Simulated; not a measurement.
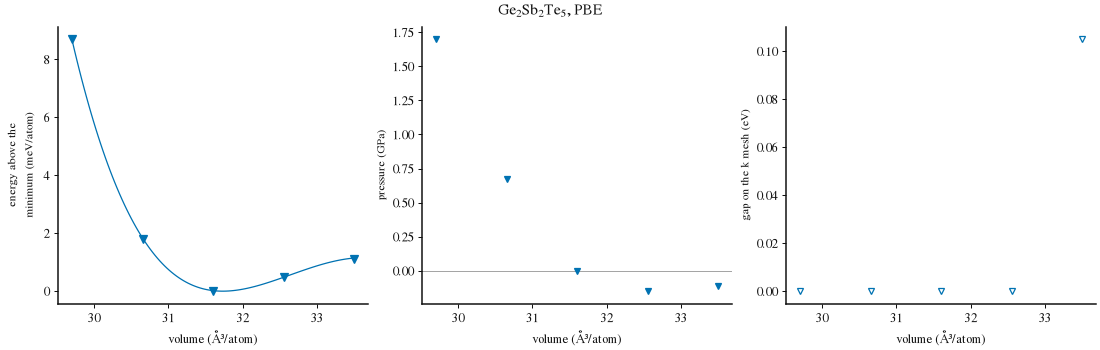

Figure. Energy above the minimum, pressure and gap on the k mesh against volume for Ge₂Sb₂Te₅, space group P-3m1 (No. 164).

The printed pressures vanish at a volume slightly off the minimum of the energy fit, as a finite basis (Pulay stress) and smearing make them.

A third-order Birch–Murnaghan fit gives V0 = 31.73 Å³/atom, B0 = 10.8 GPa. The energy above the minimum is 8.7 meV/atom at volume 29.708 Å³/atom and 1.1 meV/atom at 33.500 Å³/atom; the lowest computed point is at volume 31.604 Å³/atom (0.0 meV/atom), and no other minimum shows among the points. The pressure goes from 1.70 GPa at volume 29.708 Å³/atom to −0.11 GPa at 33.500 Å³/atom, not monotonically, with a low of −0.15 GPa at 32.552 Å³/atom, and changes sign near 31.60 Å³/atom. The gap on the k mesh is closed at 4 of the 5 points and is largest, 0.105 eV, at 33.500 Å³/atom.

Computed with an electronic-structure code: third-order Birch-Murnaghan fit to density functional energies at scaled volumes of the given relaxed cell, shape and atoms relaxed at each volume (as far as symmetry leaves them free); energies count from the fitted minimum; plane waves with PAW datasets, Γ-centred k mesh. Level: PBE, no spin polarisation.

```tsv
setting	value
wave cutoff	420 eV
k mesh	12×12×2
occupations	Gaussian
smearing width	0.1 eV
```

Cell as given: a = 4.264 Å, b = 4.264 Å, c = 18.066 Å, α = 90.00°, β = 90.00°, γ = 120.00°; 9 atoms.

Note: a crossing between the sampled k points may be missed; pressure derivative unusual; weakly bound, no dispersion correction.

Input of one of the runs behind the figure:
```
crystal:
  lattice:
    - [4.2679330327, 0.0, 0.0]
    - [-2.1339665163, 3.6961384279, 0.0]
    - [0.0, 0.0, 18.0126892745]
  atoms:
    - { symbol: Ge, position: [0.0, 0.0, 0.3326847446] }
    - { symbol: Ge, position: [0.0, 0.0, 0.6673152554] }
    - { symbol: Sb, position: [0.3333333333, 0.6666666667, 0.1123882102] }
    - { symbol: Sb, position: [0.6666666667, 0.3333333333, 0.8876117898] }
    - { symbol: Te, position: [0.0, 0.0, 0.0] }
    - { symbol: Te, position: [0.3333333333, 0.6666666667, 0.7908370492] }
    - { symbol: Te, position: [0.6666666667, 0.3333333333, 0.2091629508] }
    - { symbol: Te, position: [0.3333333333, 0.6666666667, 0.4111200578] }
    - { symbol: Te, position: [0.6666666667, 0.3333333333, 0.5888799422] }
basis:
  ecutwfc: 420
kpoints:
  mp_grid: { grid: [12, 12, 2] }
hamiltonian:
  xc: pbe
scf:
  occupations: { method: gaussian, width: 0.1 }
output:
  forces: true
  stress: true
  eigenvalues: true
  write_density: true
  write_potential: true
  elf: true
  volumetric_format: npy
relax:
  adjacent_minimum: "off"
  f_tol: 0.005
  max_steps: 80
  cell: { stress_tol: 0.05 }
```

Run as:
```bash
dft run input.yaml --threads 2 --pin off --max-ram 5120MiB --backend cpu --events-out ev --progress --plain --runs-dir out
```

Cost: 4 of the runs behind this (PBE fixed-volume relaxation; inputs of 9 atoms) needed 2.3 to 3.7 min of wall time each, on 2 threads of Intel Xeon Platinum 8375C (Ice Lake). The hosts were shared with other jobs. The program was a development build.
